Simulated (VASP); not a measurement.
**Single-point calculation, with input and output: Ge (part 1 of 2)**

The run: single-point calculation of Ge (Fd-3m, 16 atoms in the cell). Method and program: Kohn-Sham DFT of a periodic cell, PBEsol, VASP PAW PBE potentials, recommended, no spin polarisation (VASP 6.6.1).

The structure derives from an entry of the Crystallography Open Database. It belongs to a series of runs on one base structure; here: grid = ENCUT=500 dk=0.45 cell=2x2x2 ISMEAR=0 SIGMA=0.05 LREAL=Auto EDIFF=1e-06.

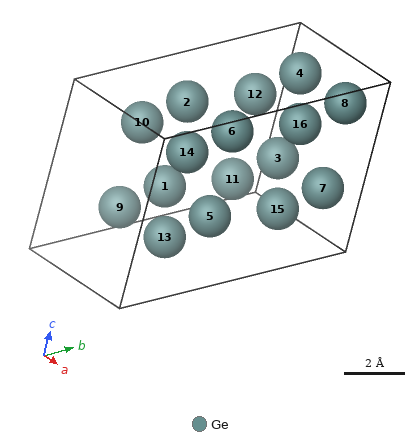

Figure 1. The input geometry (spheres-only view of the cell of the calculation, seen slightly off an axis; atoms are numbered from 1 in the order of the input). An atom can appear more than once, as a periodic image.

### Results in brief

- outcome: converged
- space group (tolerance 0.01 Å): Fd-3m (227)
- electrons treated: 224
- free energy: −78.6201 eV
- gap on the k-point mesh: none (metallic)
- pressure: 0.56 GPa
- largest force (length of the vector): under 0.001 eV/Å
- hardware: 1 thread of Intel Xeon (Granite Rapids), 120 GiB of memory available, shared host

### Remarks

Settings noted for this run: grid = ENCUT=500 dk=0.45 cell=2x2x2 ISMEAR=0 SIGMA=0.05 LREAL=Auto EDIFF=1e-06. The settings depart from the standard set-up of this series, which can bear on the numbers.

### INCAR
```
SYSTEM = Ge
ALGO = Fast
EDIFF = 1E-6
ENCUT = 500
GGA = PS
ISIF = 2
ISMEAR = 0
LASPH = .True.
LCHARG = .False.
LREAL = Auto
LWAVE = .False.
NBANDS = 120
NELM = 120
PREC = Accurate
SIGMA = 0.05
```

### KPOINTS
```
k-points
0
Gamma
  3 3 3
  0 0 0
```

### POSCAR
```
Ge
1.0
    0.0000000000      5.6578200000      5.6578200000
    5.6578200000      0.0000000000      5.6578200000
    5.6578200000      5.6578200000      0.0000000000
Ge
16
Direct
    0.3750000000      0.3750000000      0.3750000000
    0.3750000000      0.3750000000      0.8750000000
    0.3750000000      0.8750000000      0.3750000000
    0.3750000000      0.8750000000      0.8750000000
    0.8750000000      0.3750000000      0.3750000000
    0.8750000000      0.3750000000      0.8750000000
    0.8750000000      0.8750000000      0.3750000000
    0.8750000000      0.8750000000      0.8750000000
    0.2500000000      0.2500000000      0.2500000000
    0.2500000000      0.2500000000      0.7500000000
    0.2500000000      0.7500000000      0.2500000000
    0.2500000000      0.7500000000      0.7500000000
    0.7500000000      0.2500000000      0.2500000000
    0.7500000000      0.2500000000      0.7500000000
    0.7500000000      0.7500000000      0.2500000000
    0.7500000000      0.7500000000      0.7500000000
```

Launched with:
```bash
cat potpaw_PBE.64/Ge_d/POTCAR > POTCAR
mpirun -np 1 vasp_std > vasp.out
```

### OSZICAR
```
N       E                     dE             d eps       ncg     rms          rms(c)
DAV:   1     0.371045597592E+04    0.37105E+04   -0.94343E+04  1088   0.510E+03
DAV:   2     0.803237336028E+03   -0.29072E+04   -0.28498E+04   960   0.134E+03
DAV:   3     0.517149706519E+02   -0.75152E+03   -0.73624E+03   976   0.332E+02
DAV:   4    -0.722002253660E+02   -0.12392E+03   -0.11770E+03  1088   0.123E+02
DAV:   5    -0.796142515450E+02   -0.74140E+01   -0.72626E+01  1056   0.319E+01    0.973E+00
RMM:   6    -0.789248657660E+02    0.68939E+00   -0.21964E+00  1125   0.583E+00    0.548E+00
RMM:   7    -0.785708029732E+02    0.35406E+00   -0.12940E+00  1162   0.423E+00    0.522E-01
RMM:   8    -0.786058567492E+02   -0.35054E-01   -0.31829E-01  1198   0.211E+00    0.436E-01
RMM:   9    -0.786142994445E+02   -0.84427E-02   -0.71453E-02  1450   0.957E-01    0.398E-01
RMM:  10    -0.786157770069E+02   -0.14776E-02   -0.10258E-02  1462   0.250E-01    0.131E-01
[... 58 further cycles ...]
RMM:  69    -0.786200547595E+02   -0.18927E-05   -0.19168E-05   107   0.934E-04    0.558E-04
RMM:  70    -0.786200565075E+02   -0.17479E-05   -0.17718E-05    98   0.101E-03    0.559E-04
RMM:  71    -0.786200581552E+02   -0.16477E-05   -0.16743E-05    98   0.104E-03    0.586E-04
RMM:  72    -0.786200596868E+02   -0.15316E-05   -0.15566E-05   114   0.116E-03    0.598E-04
RMM:  73    -0.786200611216E+02   -0.14347E-05   -0.14583E-05    98   0.952E-04    0.601E-04
RMM:  74    -0.786200624199E+02   -0.12984E-05   -0.13239E-05    99   0.927E-04    0.592E-04
RMM:  75    -0.786200636347E+02   -0.12148E-05   -0.12415E-05   101   0.944E-04    0.600E-04
RMM:  76    -0.786200647420E+02   -0.11073E-05   -0.11252E-05    98   0.103E-03    0.700E-04
RMM:  77    -0.786200657723E+02   -0.10303E-05   -0.10524E-05   112   0.105E-03    0.713E-04
RMM:  78    -0.786200666856E+02   -0.91334E-06   -0.93837E-06   103   0.970E-04
   1 F= -.78620067E+02 E0= -.78618379E+02  d E =-.337514E-02
```

### Parts of OUTCAR
```
SYSTEM = Ge
   EDIFF = 1E-6
   ENCUT = 500
   GGA = PS
   ISIF = 2
   ISMEAR = 0
   LASPH = .True.
   LREAL = Auto
   NELM = 120
   PREC = Accurate

 Found      4 irreducible k-points:

 Following reciprocal coordinates:
            Coordinates               Weight
  0.000000  0.000000  0.000000      1.000000
  0.333333  0.000000  0.000000      8.000000
  0.333333  0.333333  0.000000      6.000000
 -0.333333  0.333333  0.000000     12.000000
   k-points           NKPTS =      4   k-points in BZ     NKDIM =      4   number of bands    NBANDS=    120
   number of dos      NEDOS =    301   number of ions     NIONS =     16
   total plane-waves  NPLWV = 216000
   dimension x,y,z NGX =    60 NGY =   60 NGZ =   60
   dimension x,y,z NGXF=   120 NGYF=  120 NGZF=  120
   ions per type =              16
   NGX,Y,Z   is equivalent  to a cutoff of  12.47, 12.47, 12.47 a.u.
   NGXF,Y,Z  is equivalent  to a cutoff of  24.93, 24.93, 24.93 a.u.
 SYSTEM =  Ge
   PREC   = accura    normal or accurate (medium, high low for compatibility)
   ISTART =      0    job   : 0-new  1-cont  2-samecut
   ICHARG =      2    charge: 1-file 2-atom 10-const
   ISPIN  =      1    spin polarized calculation?
   LNONCOLLINEAR =      F non collinear calculations
   LSORBIT =      F    spin-orbit coupling
   LASPH  =      T    aspherical Exc in radial PAW
   ENCUT  =  500.0 eV  36.75 Ry    6.06 a.u.  14.59 14.59 14.59*2*pi/ulx,y,z
   NELM   =    120;   NELMIN=  2; NELMDL= -5     # of ELM steps
   EDIFF  = 0.1E-05   stopping-criterion for ELM
   LREAL  =      T    real-space projection
   EDIFFG = 0.1E-04   stopping-criterion for IOM
   NSW    =      0    number of steps for IOM
   IBRION =     -1    ionic relax: 0-MD 1-quasi-New 2-CG
   NFREE  =      0    steps in history (QN), initial steepest desc. (CG)
   ISIF   =      2    stress and relaxation
   ISYM   =      2    0-nonsym 1-usesym 2-fastsym
   POTIM  = 0.5000    time-step for ionic-motion
   TEBEG  =    0.0;   TEEND  =   0.0 temperature during run
   PSTRESS=    0.0 pullay stress
   NELECT =     224.0000    total number of electrons
   NUPDOWN=      -1.0000    fix difference up-down
   EMIN   =  10.00;   EMAX   =-10.00  energy-range for DOS
   EFERMI =   0.00;   METHOD = LEGACY
   ISMEAR =     0;   SIGMA  =   0.05  broadening in eV -4-tet -1-fermi 0-gaus
   EFERMI_NEDOS =   21; number of points for ismear=-14 and -15
   IALGO  =     68    algorithm
   IMIX   =      4    mixing-type and parameters
     AMIX     =   0.40;   BMIX     =  1.00
     AMIX_MAG =   1.60;   BMIX_MAG =  1.00
  volume/ion in A,a.u.               =      22.64       152.78
  Fermi-wavevector in a.u.,A,eV,Ry     =   1.394756  2.635708 26.468033  1.945346
  Thomas-Fermi vector in A             =   2.518275
   LORBIT       =      0    0 simple, 1 ext, 2 COOP (PROOUT), +10 PAW based schemes
   GGA     = PS    functional components
   LHFCALC =     F    Hartree Fock is set to
   AEXX    =    0.0000 exact exchange contribution
   IVDW    =     0    specifies the selected vdW correction
   LEPSILON=     F    determine dielectric tensor
   LRPA    =     F    only Hartree local field effects (RPA)
 non-spin polarized calculation
 RMM-DIIS sequential band-by-band and
 Gauss-broadening in eV      SIGMA  =   0.05
  energy-cutoff  :      500.00
  volume of cell :      362.22
 maximum number of plane-waves:      9257
 NGX is ok and might be reduce to    60
   NGX = 29   NGY = 29   NGZ = 29

 number of electron     224.0000175 magnetization

 Free energy of the ion-electron system (eV)
  ---------------------------------------------------
  ext. energy  EPLUGINS =         0.00000000
  ---------------------------------------------------
  free energy    TOTEN  =       -78.62006669 eV

  energy without entropy =      -78.61669155  energy(sigma->0) =      -78.61837912

 E-fermi :   4.8975     XC(G=0): -10.1223     alpha+bet :-10.4155

 val. band max:        4.8841323660   @ k =   0.0000   0.0000   0.0000
 cond. band min:       4.9924080983   @ k =   0.0000   0.0000   0.0000
 fundamental gap:      0.1082757324
 Fermi energy:         4.8974956329

 k-point     1 :       0.0000    0.0000    0.0000
  band No.  band energies     occupation
      1     -19.9226      2.00000
      2     -19.9226      2.00000
      3     -19.9226      2.00000
      4     -19.9225      2.00000
      5     -19.9225      2.00000
      6     -19.9225      2.00000
      7     -19.9130      2.00000
      8     -19.9130      2.00000
      9     -19.9130      2.00000
     10     -19.9130      2.00000
     11     -19.9130      2.00000
     12     -19.9130      2.00000
     13     -19.9130      2.00000
     14     -19.9130      2.00000
     15     -19.8884      2.00000
     16     -19.8884      2.00000
     17     -19.8884      2.00000
     18     -19.8707      2.00000
     19     -19.8707      2.00000
     20     -19.8707      2.00000
     21     -19.8707      2.00000
     22     -19.8520      2.00000
     23     -19.8520      2.00000
     24     -19.8365      2.00000
     25     -19.8365      2.00000
     26     -19.8365      2.00000
     27     -19.8365      2.00000
     28     -19.8365      2.00000
     29     -19.8365      2.00000
     30     -19.8099      2.00000
     31     -19.8099      2.00000
     32     -19.8099      2.00000
     33     -19.8099      2.00000
     34     -19.8099      2.00000
     35     -19.8099      2.00000
     36     -19.8099      2.00000
     37     -19.8099      2.00000
     38     -19.7364      2.00000
     39     -19.7364      2.00000
     40     -19.7364      2.00000
     41     -19.7364      2.00000
     42     -19.7364      2.00000
     43     -19.7364      2.00000
     44     -19.6788      2.00000
     45     -19.6788      2.00000
     46     -19.6788      2.00000
     47     -19.6788      2.00000
     48     -19.6788      2.00000
     49     -19.6788      2.00000
     50     -19.6745      2.00000
     51     -19.6745      2.00000
     52     -19.6745      2.00000
     53     -19.6745      2.00000
     54     -19.6745      2.00000
     55     -19.6745      2.00000
     56     -19.6745      2.00000
     57     -19.6745      2.00000
     58     -19.6608      2.00000
     59     -19.6608      2.00000
     60     -19.6608      2.00000
     61     -19.6608      2.00000
     62     -19.6398      2.00000
     63     -19.6398      2.00000
     64     -19.6398      2.00000
     65     -19.6263      2.00000
     66     -19.6263      2.00000
     67     -19.5989      2.00000
     68     -19.5989      2.00000
     69     -19.5989      2.00000
     70     -19.5989      2.00000
     71     -19.5989      2.00000
     72     -19.5989      2.00000
     73     -19.5989      2.00000
     74     -19.5989      2.00000
     75     -19.5849      2.00000
     76     -19.5849      2.00000
     77     -19.5849      2.00000
     78     -19.5849      2.00000
     79     -19.5849      2.00000
     80     -19.5849      2.00000
     81      -7.9264      2.00000
     82      -5.8274      2.00000
     83      -5.8274      2.00000
     84      -5.8274      2.00000
     85      -5.8274      2.00000
     86      -4.0305      2.00000
     87      -4.0305      2.00000
     88      -4.0305      2.00000
     89      -4.0305      2.00000
     90      -4.0305      2.00000
     91      -4.0305      2.00000
     92      -2.7569      2.00000
     93      -2.7569      2.00000
     94      -2.7569      2.00000
     95      -2.7569      2.00000
     96       1.7817      2.00000
     97       1.7817      2.00000
     98       1.7817      2.00000
     99       1.7817      2.00000
    100       1.7817      2.00000
    101       1.7817      2.00000
    102       3.4620      2.00000
    103       3.4620      2.00000
    104       3.4620      2.00000
    105       3.4620      2.00000
    106       3.4620      2.00000
    107       3.4620      2.00000
    108       3.4620      2.00000
    109       3.4620      2.00000
    110       4.8665      1.61885
    111       4.8718      1.53246
    112       4.8718      1.53235
    113       4.8841      1.29455
    114       4.9924      0.00726
    115       4.9924      0.00726
    116       4.9924      0.00726
    117       5.4859      0.00000
    118       5.5334      0.00000
    119       5.5334      0.00000
    120       5.5334      0.00000

 k-point     2 :       0.3333    0.0000    0.0000
  band No.  band energies     occupation
      1     -19.9323      2.00000
      2     -19.9323      2.00000
      3     -19.9323      2.00000
      4     -19.9297      2.00000
      5     -19.9297      2.00000
      6     -19.9297      2.00000
      7     -19.9211      2.00000
      8     -19.9211      2.00000
      9     -19.9211      2.00000
     10     -19.9165      2.00000
     11     -19.9165      2.00000
     12     -19.9165      2.00000
     13     -19.9106      2.00000
     14     -19.9106      2.00000
     15     -19.9004      2.00000
     16     -19.9004      2.00000
     17     -19.8841      2.00000
     18     -19.8753      2.00000
     19     -19.8541      2.00000
     20     -19.8541      2.00000
     21     -19.8541      2.00000
     22     -19.8496      2.00000
     23     -19.8496      2.00000
     24     -19.8496      2.00000
     25     -19.8345      2.00000
     26     -19.8345      2.00000
     27     -19.8153      2.00000
     28     -19.8153      2.00000
     29     -19.7964      2.00000
     30     -19.7964      2.00000
     31     -19.7964      2.00000
     32     -19.7880      2.00000
     33     -19.7880      2.00000
     34     -19.7880      2.00000
     35     -19.7847      2.00000
     36     -19.7847      2.00000
     37     -19.7847      2.00000
     38     -19.7671      2.00000
     39     -19.7671      2.00000
     40     -19.7671      2.00000
     41     -19.7273      2.00000
     42     -19.7273      2.00000
     43     -19.7273      2.00000
     44     -19.7114      2.00000
     45     -19.7114      2.00000
     46     -19.7114      2.00000
     47     -19.7083      2.00000
     48     -19.7083      2.00000
     49     -19.7083      2.00000
     50     -19.6849      2.00000
     51     -19.6849      2.00000
     52     -19.6849      2.00000
     53     -19.6713      2.00000
     54     -19.6713      2.00000
     55     -19.6655      2.00000
     56     -19.6655      2.00000
     57     -19.6655      2.00000
     58     -19.6641      2.00000
     59     -19.6641      2.00000
     60     -19.6641      2.00000
     61     -19.6570      2.00000
     62     -19.6570      2.00000
     63     -19.6554      2.00000
     64     -19.6449      2.00000
     65     -19.6122      2.00000
     66     -19.6122      2.00000
     67     -19.6017      2.00000
     68     -19.6017      2.00000
     69     -19.5946      2.00000
     70     -19.5946      2.00000
     71     -19.5946      2.00000
     72     -19.5877      2.00000
     73     -19.5877      2.00000
     74     -19.5877      2.00000
     75     -19.5817      2.00000
     76     -19.5817      2.00000
     77     -19.5817      2.00000
     78     -19.5775      2.00000
     79     -19.5775      2.00000
     80     -19.5775      2.00000
     81      -7.5891      2.00000
     82      -6.6533      2.00000
     83      -5.6532      2.00000
     84      -5.6532      2.00000
     85      -5.6532      2.00000
     86      -5.0681      2.00000
     87      -5.0681      2.00000
     88      -5.0681      2.00000
     89      -2.8340      2.00000
     90      -2.8340      2.00000
     91      -2.8340      2.00000
     92      -2.5526      2.00000
     93      -2.5526      2.00000
     94      -2.5526      2.00000
     95      -1.2403      2.00000
```
